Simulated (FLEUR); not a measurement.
**Energy of TiNb along an even scaling of the cell**

System: TiNb (2 atoms in the cell).
Method: Kohn-Sham DFT of a periodic cell, PBEsol, all-electron, no spin polarisation (FLEUR MaX-R8.1 (later development tree)).

The 7 runs differ only in the geometry, by an even scaling of the cell at fixed fractional positions. The structure derives from a Materials Project entry.

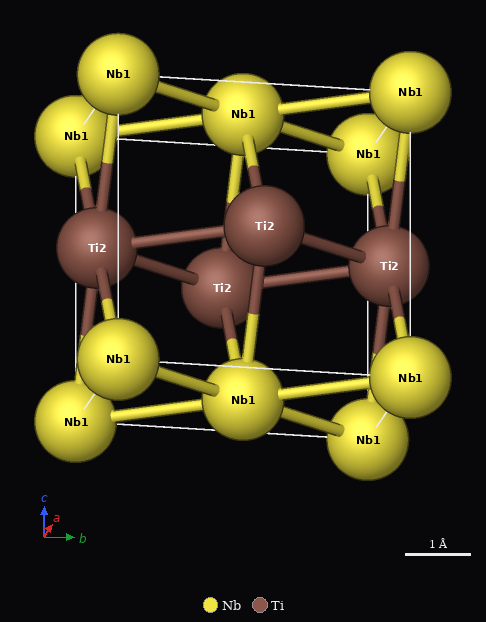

Figure 1. The structure of run 4 (ball-and-stick view of the cell 2 times as large as that of the calculation, set on its symmetry axes, seen at an oblique angle; atoms are numbered from 1 in the order of the input). An atom can appear more than once, as a periodic image.

### Input of run 4
```
<?xml version="1.0" encoding="UTF-8" standalone="no"?>
<fleurInput fleurInputVersion="0.39">
   <comment>
      TiNb                                                                                                
   </comment>
   <calculationSetup>
      <cutoffs Kmax="4.1" Gmax="12.7" GmaxXC="12.7" numbands="0"/>
      <scfLoop itmax="60" minDistance="0.00001" maxIterBroyd="15" imix="Anderson" alpha="0.05" precondParam="0.0" spinf="2.0" sdNocoIR="T"/>
      <coreElectrons ctail="T" frcor="F" kcrel="0" coretail_lmax="0"/>
      <xcFunctional name="PBEs" relativisticCorrections="F"/>
      <magnetism jspins="1"/>
      <soc l_soc="F" theta="0.0" phi="0.0" spav="F"/>
      <expertModes spex="0" secvar="F"/>
      <geometryOptimization l_f="T" forcealpha="1.0" forcemix="BFGS" epsdisp="0.0005" epsforce="0.0002"/>
      <ldaU l_linMix="F" mixParam="0.05" spinf="1.0"/>
   </calculationSetup>
   <cell>
      <bzIntegration valenceElectrons="25.0" mode="hist" fermiSmearingEnergy="0.00183747">
         <kPointListSelection listName="default-1"/>
         <!-- k-points included here -->
         <xi:include xmlns:xi="http://www.w3.org/2001/XInclude" href="kpts.xml"> </xi:include>
      </bzIntegration>
      <!-- symmetry operations included here -->
      <xi:include xmlns:xi="http://www.w3.org/2001/XInclude" href="sym.xml"> </xi:include>
      <bulkLattice scale="1.0">
         <bravaisMatrix>
            <row-1>    3.1010489419553315    -4.3804710448751631     0.0000000000000000</row-1>
            <row-2>    3.1010489419553315     4.3804710448751631     0.0000000000000000</row-2>
            <row-3>    0.0000000000000000     0.0000000000000000     8.7795654729890860</row-3>
         </bravaisMatrix>
      </bulkLattice>
   </cell>
   <atomSpecies>
      <species name="Niobium (Nb)" element="Nb" atomicNumber="41">
         <mtSphere radius="2.41" gridPoints="823" logIncrement="0.015"/>
         <atomicCutoffs lmax="10" lnonsphr="10"/>
         <electronConfig flipSpins="F">
            <coreConfig>(1s1/2) (2s1/2) (2p1/2) (2p3/2) (3s1/2) (3p1/2) (3p3/2) (3d3/2) (3d5/2)</coreConfig>
            <valenceConfig>(4s1/2) (4p1/2) (4p3/2) (5s1/2) (4d3/2) (4d5/2)</valenceConfig>
            <stateOccupation state="(5s1/2)" spinUp="0.500000" spinDown="0.500000"/>
            <stateOccupation state="(4d3/2)" spinUp="0.800000" spinDown="0.800000"/>
            <stateOccupation state="(4d5/2)" spinUp="1.200000" spinDown="1.200000"/>
         </electronConfig>
         <energyParameters s="5" p="5" d="4" f="4"/>
         <lo type="SCLO" l="0" n="4" eDeriv="0"/>
         <lo type="SCLO" l="1" n="4" eDeriv="0"/>
         <lo type="SCLO" l="1" n="4" eDeriv="1"/>
         <lo type="SCLO" l="2" n="4" eDeriv="2"/>
         <lo type="SCLO" l="3" n="4" eDeriv="2"/>
      </species>
      <species name="Titanium (Ti)" element="Ti" atomicNumber="22">
         <mtSphere radius="2.41" gridPoints="823" logIncrement="0.015"/>
         <atomicCutoffs lmax="10" lnonsphr="10"/>
         <electronConfig flipSpins="F">
            <coreConfig>(1s1/2) (2s1/2) (2p1/2) (2p3/2)</coreConfig>
            <valenceConfig>(3s1/2) (3p1/2) (3p3/2) (4s1/2) (3d3/2) (3d5/2)</valenceConfig>
            <stateOccupation state="(3d3/2)" spinUp="0.400000" spinDown="0.400000"/>
            <stateOccupation state="(3d5/2)" spinUp="0.600000" spinDown="0.600000"/>
         </electronConfig>
         <energyParameters s="4" p="4" d="3" f="4"/>
         <lo type="SCLO" l="0" n="3" eDeriv="0"/>
         <lo type="SCLO" l="1" n="3" eDeriv="0"/>
         <lo type="SCLO" l="1" n="3" eDeriv="1"/>
         <lo type="SCLO" l="2" n="3" eDeriv="2"/>
         <lo type="SCLO" l="3" n="4" eDeriv="2"/>
      </species>
   </atomSpecies>
   <atomGroups>
      <atomGroup species="Niobium (Nb)">
         <relPos label="                   1">.0000000000 .0000000000 .0000000000</relPos>
         <force calculate="T" relaxXYZ="TTT"/>
      </atomGroup>
      <atomGroup species="Titanium (Ti)">
         <relPos label="                   2">1.000/2.000 1.000/2.000 1.000/2.000</relPos>
         <force calculate="T" relaxXYZ="TTT"/>
      </atomGroup>
   </atomGroups>
   <output dos="F" band="F" slice="F">
      <checks vchk="F" cdinf="F"/>
      <bandDOS minEnergy="-.5*Htr" maxEnergy="0.5*Htr" sigma="0.015" storeEVData="T"/>
      <vacuumDOS vacdos="F" integ="F" star="F" nstars="0" locx1="0.0" locy1="0.0" locx2="0.0" locy2="0.0" nstm="0" tworkf="0.0"/>
      <unfoldingBand unfoldBand="F" supercellX="1" supercellY="1" supercellZ="1"/>
      <plotting iplot="0" polar="F">
         <plot TwoD="T" vec1="  1.0  0.0  0.0" vec2="  0.0  1.0  0.0" vec3="  0.0  0.0  1.0" zero="  0.0  0.0  0.0" file="plot"/>
      </plotting>
      <chargeDensitySlicing numkpt="0" minEigenval="0.0" maxEigenval="0.0" nnne="0" pallst="F"/>
      <specialOutput eonly="F"/>
      <moessbauerParams electricFieldGradient="T" isomerShift="T" coreHyperfine="T" valenceHyperfine="T"/>
      <magneticCircularDichroism mcd="F" energyLo="-10.0" energyUp="0.0"/>
   </output>
  <!-- We include the file relax.xml here to enable relaxations (see documentation) -->
  <xi:include xmlns:xi="http://www.w3.org/2001/XInclude" href="relax.xml"> <xi:fallback/> </xi:include>
</fleurInput>
```

Command:
```bash
inpgen -f crystal.txt -profile fastHighL; fleur_MPI
```

Lattice vectors (Å) and fractional positions of run 4:
```
   1.641004   -2.318045    0.000000
   1.641004    2.318045    0.000000
   0.000000    0.000000    4.645946
Nb  0.000000  0.000000  0.000000
Ti  0.500000  0.500000  0.500000
```

Run 6 has the same physical settings and fractional positions; its lattice vectors (Å) are:
```
   1.662599   -2.348550    0.000000
   1.662599    2.348550    0.000000
   0.000000    0.000000    4.707084
```

### Results, with one run withheld

| run | volume per atom (Å³) | free energy per atom, from the lowest run given (meV) |
| --- | --- | --- |
| 1 | 16.612 | 2.63 |
| 2 | 16.966 | 0.00 |
| 3 | 17.319 | 4.01 |
| 4 | 17.673 | 14.06 |
| 5 | 18.026 | 29.59 |
| 6 | 18.380 | ? |
| 7 | 18.733 | 75.33 |

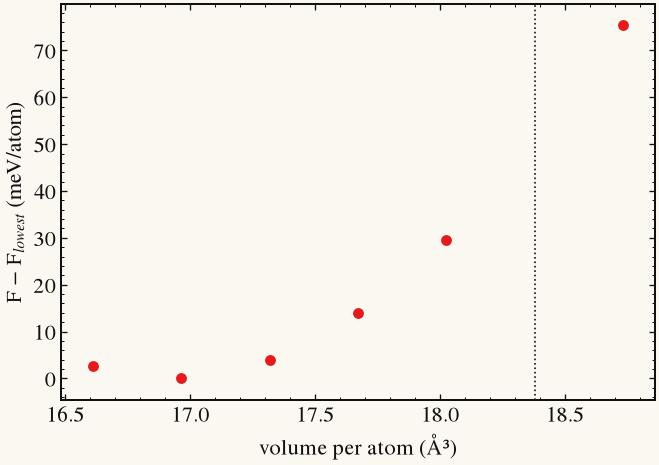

Figure 2. Free energy per atom of the runs given; the dotted line marks run 6.

Estimate the energy of run 6 from the others.

A cubic polynomial in V^(−2/3) (the Birch–Murnaghan form), fitted to the 6 runs given, misses them by at most 0.01 meV per atom. With x = V^(−2/3) − 0.14818 Å⁻², it reads F = 9.3452 − 5341.1 x + 7.6478e+05 x² − 1.4364e+06 x³ (meV per atom). At run 6 it gives 50.20 meV per atom, and the run itself gives 50.18. The fit has its minimum at 16.924 Å³ per atom, where V d²F/dV² gives 145 GPa. Cell shape and fractional positions are held, so this is the stiffness under even scaling; the relaxed bulk modulus wasn't computed.

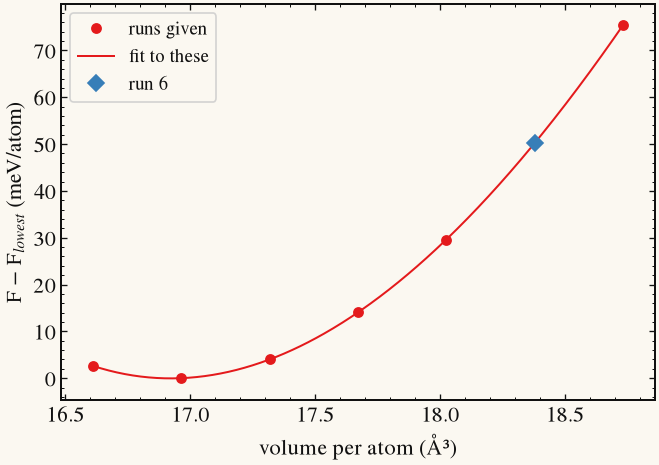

Figure 3. The fit and the withheld run.

### Output (run 6)
```
Welcome to FLEUR        (www.flapw.de)
      MaX-Release 8.1          (www.max-centre.eu)

 ========== k-point set info ==========
 Selected k-point list: default-1
 k-point list type: mesh
 10 x 10 x 6
 Number of k points: 124

 ------------Calculation Setup---------------------------
 Number of MPI-tasks      :            1
 Number of PE/node        :            1
 Number of OMP-threads    :            1
 Most efficient MPI parallelization for:
           1           2           4          31          62         124
 Additional eigenvalue parallelization possible
 Number of basis functions:          374
 Approximate size of matrices (H+S) per k-point:         0.002 GB
 --------------------------------------------------------

 Iteration:     1   Distance:      15.01622246 me/bohr^3

 Iteration:     2   Distance:       9.63504242 me/bohr^3

 Iteration:     3   Distance:       8.12694160 me/bohr^3

 Iteration:     4   Distance:       3.49797640 me/bohr^3

 Iteration:     5   Distance:       3.55661150 me/bohr^3

 Iteration:     6   Distance:       0.92484491 me/bohr^3

 Iteration:     7   Distance:       0.68979173 me/bohr^3

 Iteration:     8   Distance:       0.36731000 me/bohr^3

 Iteration:     9   Distance:       0.28521148 me/bohr^3

 Iteration:    10   Distance:       0.03944651 me/bohr^3

 Iteration:    11   Distance:       0.03802726 me/bohr^3

 Iteration:    12   Distance:       0.00715758 me/bohr^3

 Iteration:    13   Distance:       0.01064463 me/bohr^3

 Iteration:    14   Distance:       0.00033205 me/bohr^3

 Iteration:    15   Distance:       0.00047592 me/bohr^3

 Iteration:    16   Distance:       0.00025333 me/bohr^3

 Iteration:    17   Distance:       0.00019828 me/bohr^3

 Iteration:    18   Distance:       0.00006828 me/bohr^3

 Iteration:    19   Distance:       0.00001833 me/bohr^3

 Iteration:    20   Distance:       0.00000434 me/bohr^3

 ********************************************************************
 Run finished successfully
 Stop message:
   all done
 ********************************************************************
```

Wall times with 2 atoms in the input: PBEsol equation of state (6 runs), 92 s to 2 min each; PBEsol single point, 4 min. They ran on one thread of Intel Xeon Platinum 8488C (Sapphire Rapids). This isn't a like-for-like benchmark. The hosts were shared with other jobs, which can slow a run.
